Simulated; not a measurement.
MoSe$_{2}$

```cif
data_structure
_symmetry_space_group_name_H-M 'P 1'
_symmetry_Int_Tables_number 1
_cell_length_a 3.4465
_cell_length_b 3.4465
_cell_length_c 18.0789
_cell_angle_alpha 90.000
_cell_angle_beta 90.000
_cell_angle_gamma 120.000
_cell_volume 185.98
loop_
_atom_site_label
_atom_site_type_symbol
_atom_site_fract_x
_atom_site_fract_y
_atom_site_fract_z
_atom_site_occupancy
Mo1 Mo 0.66667 0.33333 0.00018 1
Mo2 Mo 0.33333 0.66667 0.33352 1
Mo3 Mo 0.00000 0.00000 0.66685 1
Se1 Se 0.00000 0.00000 0.24548 1
Se2 Se 0.66667 0.33333 0.57881 1
Se3 Se 0.33333 0.66667 0.91214 1
Se4 Se 0.33333 0.66667 0.08811 1
Se5 Se 0.00000 0.00000 0.42144 1
Se6 Se 0.66667 0.33333 0.75477 1
```

Space group R3m; not relaxed (largest force 0.4 eV/Å); computed pressure about −4 GPa in this cell; computed without spin polarisation; PAW files of the earlier set (soft_1).

All numbers below come from an electronic-structure code, DFT PBE+D3(BJ), scalar-relativistic, plane waves, PAW.

> Predict the valence pseudo-density and electron localisation function between the atoms.

Mo–Se (2.55 Å): ρ at the midpoint is about 0.52 e/Å³; the ELF is about 0.50 at the midpoint.

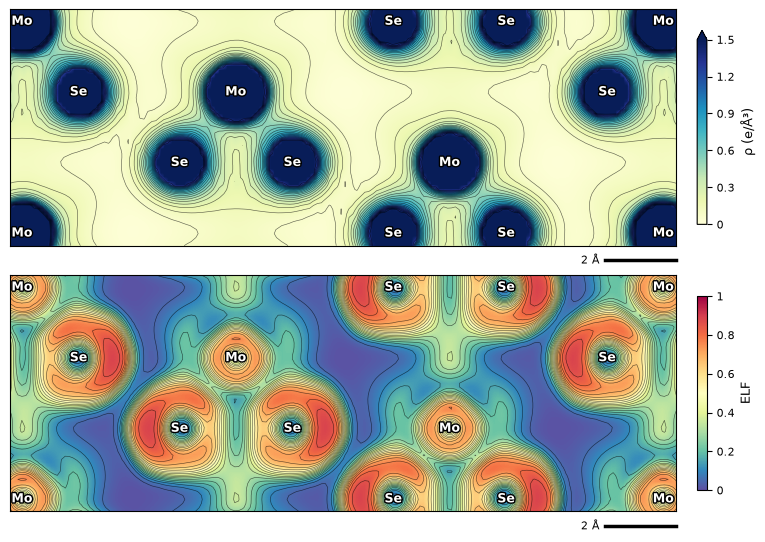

Computed valence pseudo-density and electron localisation function on the (110) plane of the conventional cell, in this order. 

The density is the valence pseudo-density of a PAW calculation; it isn't the true density close to the nuclei.

Timing: the PBE+D3(BJ) single point behind this (3 atoms in its input) took 43 s on one thread of Arm Neoverse N1, with a peak memory of 0.41 GiB. Launch command: `dft run input.yaml --threads 1 --pin off --max-ram 2048MiB --backend cpu --events-out ev --progress --plain --runs-dir out`. The host was shared, so the time is rough. The program was a development build.
